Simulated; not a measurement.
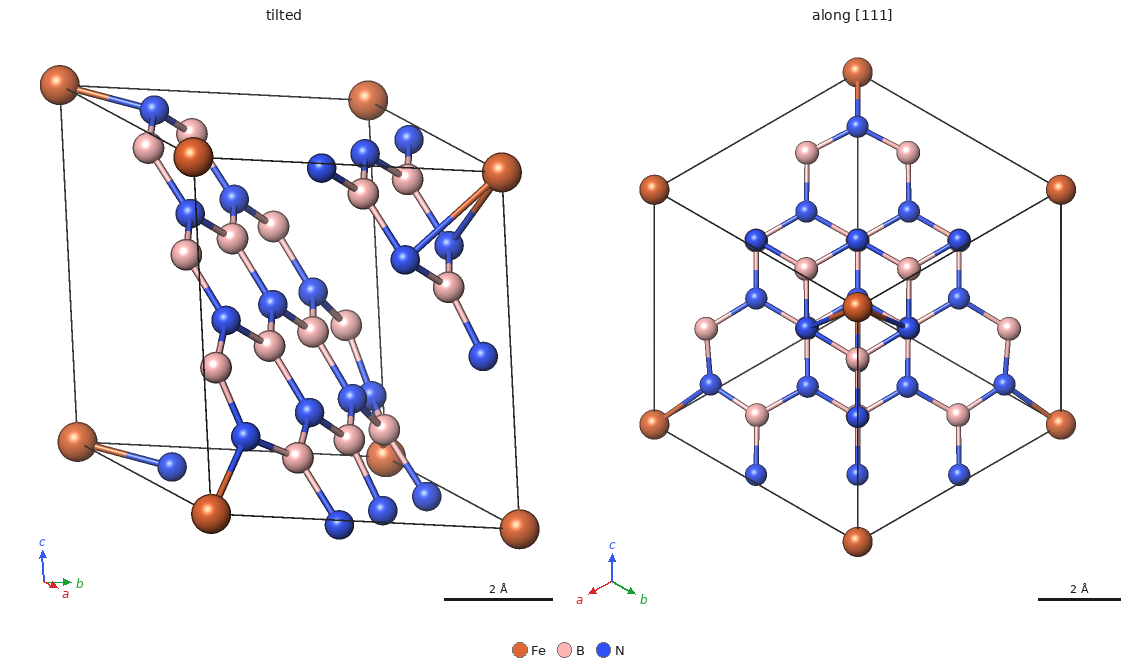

Shown here is a ball-and-stick view of the crystal, taken slightly off an axis and along [111]. The simulation cell is outlined; an atom on or near a face, edge or corner is repeated at each equivalent position. Cell: a = 6.660 Å, b = 6.660 Å, c = 6.660 Å, α = 97.63°, β = 97.63°, γ = 97.63°.

The material is FeB$_{15}$N$_{16}$. Cell content: 1 Fe, 15 B, 16 N, that is 1 formula unit.

The structure was taken from a structure listed in the Materials Project, repeated into a supercell with a point defect put in. The atoms were relaxed in a fixed cell with DFT PBE+D3(BJ), scalar-relativistic, plane waves, PAW.

Run time: the PBE+D3(BJ) relaxation behind this (32 atoms in its input) took 6.8 min of wall time on 4 threads of Arm Neoverse V1, with a peak memory of 0.98 GiB. The host was shared with other jobs. The program was a development build.
